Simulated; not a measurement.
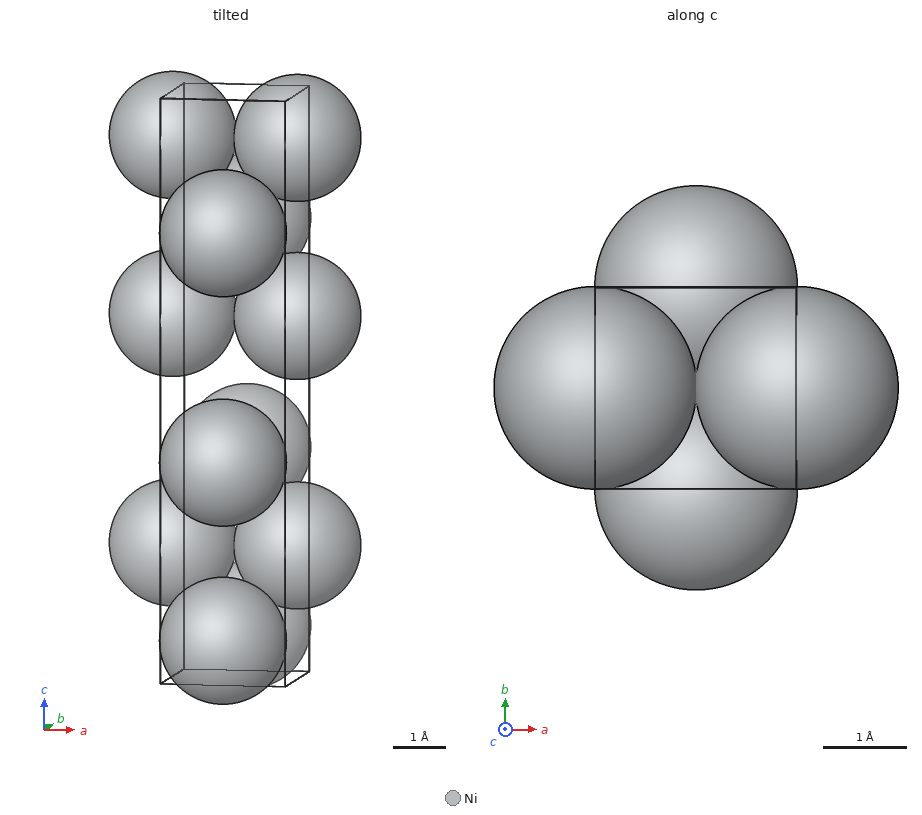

This space-filling model is shown slightly off an axis and along the c axis. One conventional unit cell is framed, with atoms on its boundary repeated. Cell: a = 2.45 Å, b = 2.45 Å, c = 11.39 Å, α = 90.00°, β = 90.00°, γ = 90.00°.

Starting structure: a structure as deposited in the Crystallography Open Database. The cell was then strained or its atoms displaced on purpose. It was run through an electronic-structure code as a DFT input.

What can be read from this drawing?

Answer. The element is nickel. Space group P4/nmm (No. 129), lattice primitive tetragonal. The cell holds six atoms. Ni takes three kinds of site: 2c with eight Ni at about 2.4 Å; 2c with twelve Ni in a cuboctahedral arrangement at about 2.4 Å; 2c with twelve Ni in a cuboctahedral arrangement at about 2.4 Å.

Calculation details: DFT PBEsol, scalar-relativistic, plane waves, PAW; plane waves up to 420 eV, k-points about 0.11 Å⁻¹ apart, Gaussian smearing of 0.15 eV, collinear spins.

Which atoms carry magnetic moments in this run, and how do they order?

Answer. The state reached is ferromagnetic. Sizes: Ni 0.7 μB; net moment 3.9 μB in the run's cell of 6 atoms.

What is the band gap, if any?

Answer. A metal: bands cross the Fermi level.

Is this the optimised geometry for these settings?

Answer. No. The largest force is 0.84 eV/Å, on Ni. The pressure is -6.3 GPa, so the cell would contract. The stress isn't hydrostatic: its largest component is 9.2 GPa in size.

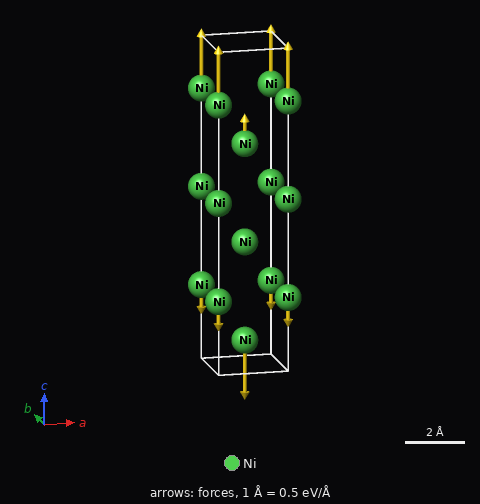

The forces as arrows. The run's cell of 6 atoms is drawn, so axes and origin can differ from the first picture.

The PBEsol single point behind this (6 atoms in its input) took 4.2 min of wall time on 2 threads of Arm Neoverse V1, with a peak memory of 2.2 GiB. Command: `dft run input.yaml --threads 2 --pin off --max-ram 5120MiB --backend cpu --events-out ev --progress --plain --runs-dir out`. The host was shared, and the program was a development build.
